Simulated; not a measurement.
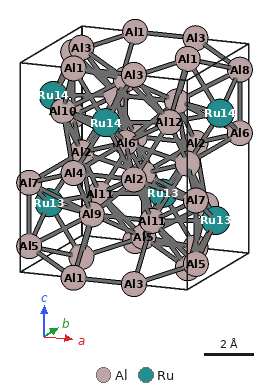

Starting structure of solid Al₆Ru (set up in Cmcm). The picture is a ball-and-stick view of the conventional cell (2 times the calculation's cell), seen slightly off an axis. Lengths and directions refer to the drawn axes.

Computed with an electronic-structure code, DFT LDA, scalar-relativistic, plane waves, PAW.

The input:
```yaml
crystal:
  lattice:
    - [3.7297716873, -3.260128098, 0.0]
    - [3.7297716873, 3.260128098, 0.0]
    - [0.0, 0.0, 8.91300468]
  atoms:
    - { symbol: Al, position: [0.31901488, 0.31901488, 0.0] }
    - { symbol: Al, position: [0.68098512, 0.68098512, 0.5] }
    - { symbol: Al, position: [0.68098512, 0.68098512, 0.0] }
    - { symbol: Al, position: [0.31901488, 0.31901488, 0.5] }
    - { symbol: Al, position: [0.8571994, 0.1428006, 0.09841014] }
    - { symbol: Al, position: [0.1428006, 0.8571994, 0.59841014] }
    - { symbol: Al, position: [0.8571994, 0.1428006, 0.40158986] }
    - { symbol: Al, position: [0.1428006, 0.8571994, 0.90158986] }
    - { symbol: Al, position: [0.02104558, 0.617227, 0.25] }
    - { symbol: Al, position: [0.97895442, 0.382773, 0.75] }
    - { symbol: Al, position: [0.382773, 0.97895442, 0.25] }
    - { symbol: Al, position: [0.617227, 0.02104558, 0.75] }
    - { symbol: Ru, position: [0.53502658, 0.46497342, 0.25] }
    - { symbol: Ru, position: [0.46497342, 0.53502658, 0.75] }
basis:
  ecutwfc: 420
kpoints:
  mp_grid: { grid: [8, 8, 4] }
hamiltonian:
  xc: lda
scf:
  occupations: { method: gaussian, width: 0.1 }
output:
  forces: true
  stress: true
  eigenvalues: true
relax:
  adjacent_minimum: "off"
  f_tol: 0.005
  max_steps: 80
  cell: { stress_tol: 0.05 }
```

Run as
```bash
dft run input.yaml --threads 4 --pin off --max-ram 12288MiB --backend cpu --events-out ev --progress --plain --runs-dir out
```

### Predict the outcome.

The largest moves relative to the cell, 0.005 Å, are those of Al9, Al10, Al11, Al12, Ru13 and Ru14. Al12 goes along +a. By element the largest moves are Al 0.005 Å, Ru 0.005 Å. Cell: a 7.460 → 7.391 Å (−0.9 %), b 6.520 → 6.486 Å (−0.5 %), c 8.913 → 8.880 Å (−0.4 %). Volume −1.8 %. Near-neighbour distances that change, for instance: Al10–Al12 2.698 → 2.663 Å, Al1–Al3 2.700 → 2.667 Å, Al5–Al11 2.949 → 2.927 Å, Al10–Ru14 2.618 → 2.598 Å. The space group stays Cmcm (No. 63). The energy falls by 32.6 meV per cell of the calculation in 3 accepted moves (4 points after the start). Largest force component: 0.081 eV/Å at the start, 0.004 eV/Å at the end. Pressure: −2.30 GPa at the start and −0.02 GPa at the end. At 1 point the geometry stayed and the basis and grid were re-selected for the new cell (energy shift of 1.3 meV per cell of the calculation at most each time).

The end point in the same view:

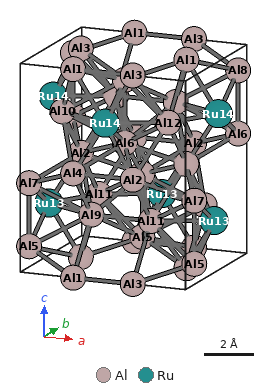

Cost: the LDA cell relaxation behind this (14 atoms in its input) took 1.8 min on 4 threads of Intel Xeon at 2.5 GHz (Skylake/Cascade Lake), with a peak memory of 0.93 GiB. The host was shared, so the time is rough. The program was a development build.
